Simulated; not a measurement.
System: Ti₂O₃.

Input

```
crystal:
  lattice:
    - [2.5471936804, 1.4706229571, 4.5888037021]
    - [-2.5471936804, 1.4706229571, 4.5888037021]
    - [0.0, -2.9412459142, 4.5888037021]
  atoms:
    - { symbol: Ti, position: [0.8441041938, 0.8441041938, 0.8441041938] }
    - { symbol: Ti, position: [0.6558958062, 0.6558958062, 0.6558958062] }
    - { symbol: Ti, position: [0.1558958062, 0.1558958062, 0.1558958062] }
    - { symbol: Ti, position: [0.3441041938, 0.3441041938, 0.3441041938] }
    - { symbol: O, position: [0.0645243286, 0.4354756714, 0.75] }
    - { symbol: O, position: [0.75, 0.0645243286, 0.4354756714] }
    - { symbol: O, position: [0.4354756714, 0.75, 0.0645243286] }
    - { symbol: O, position: [0.9354756714, 0.5645243286, 0.25] }
    - { symbol: O, position: [0.25, 0.9354756714, 0.5645243286] }
    - { symbol: O, position: [0.5645243286, 0.25, 0.9354756714] }
basis:
  ecutwfc: 500
kpoints:
  mp_grid: { grid: [12, 12, 12] }
hamiltonian:
  xc: r2scan
scf:
  occupations: { method: gaussian, width: 0.15 }
output:
  forces: true
  stress: true
  eigenvalues: true
  write_density: true
  write_potential: true
  elf: true
  volumetric_format: npy
```

Run with:

```sh
dft run input.yaml --threads 2 --pin off --max-ram 5120MiB --backend cpu --events-out ev --progress --plain --runs-dir out
```

Below, planes, directions and counts refer to the conventional cell (a = 5.09 Å, b = 5.09 Å, c = 13.77 Å, α = 90.00°, β = 90.00°, γ = 120.00°).

Space group R-3c; computed without spin polarisation.

All numbers below come from DFT r2SCAN, scalar-relativistic, plane waves, PAW.

What can the converged valence pseudo-density and electron localisation function tell about the bonding?

Answer. Ti–O (2.01 Å): ρ is about 0.58 e/Å³ halfway; the ELF peaks at about 0.85 in the valence shell of O, 0.6 Å from its nucleus, and is about 0.15 at the midpoint: no shared electron pair shows on this line.
Ti–Ti (2.59 Å): ρ is about 0.33 e/Å³ halfway; the ELF is about 0.30 at the midpoint.
Ti–O (2.06 Å): ρ is about 0.52 e/Å³ halfway; the ELF peaks at about 0.80 in the valence shell of O, 0.6 Å from its nucleus, and is about 0.15 at the midpoint; no shared electron pair shows on this line.

Metal or insulator at this level of theory?

Answer. It has no gap at the Fermi level in this calculation; for some compounds with open d or f shells that is a failure of the functional, or of the magnetic order tried, and not a property.

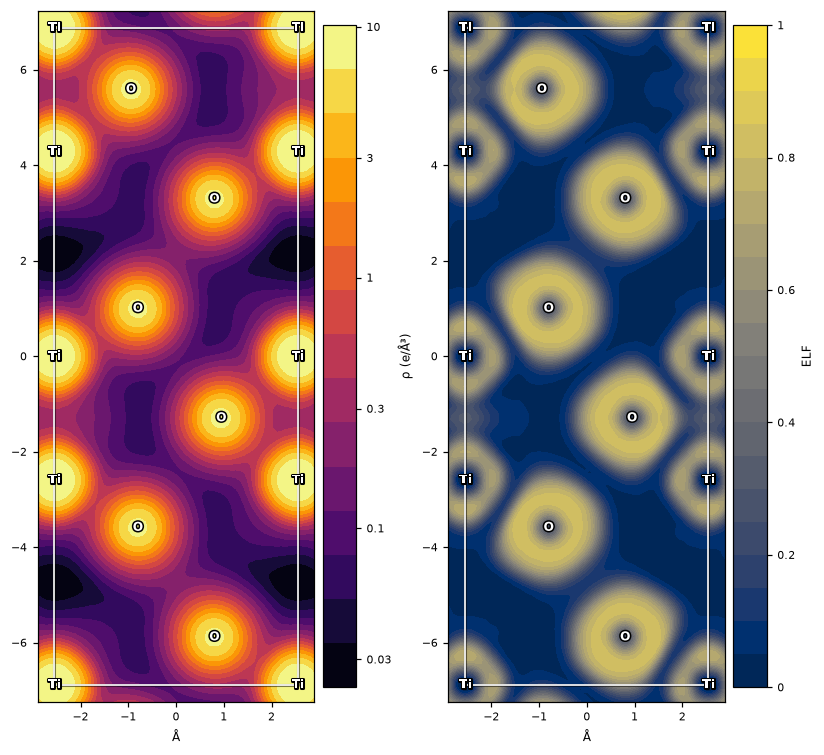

Computed valence pseudo-density and electron localisation function on the (010) plane of the conventional cell, in this order. 

Core electrons are frozen (PAW), and the valence fields are smoothed inside the atomic spheres.

Cost: the r2SCAN single point behind this (10 atoms in its input) took 2.3 min of wall time on 2 threads of Intel Xeon at 2.5 GHz (Skylake/Cascade Lake), with a peak memory of 1.3 GiB. The host was shared with other jobs. The program was a development build.
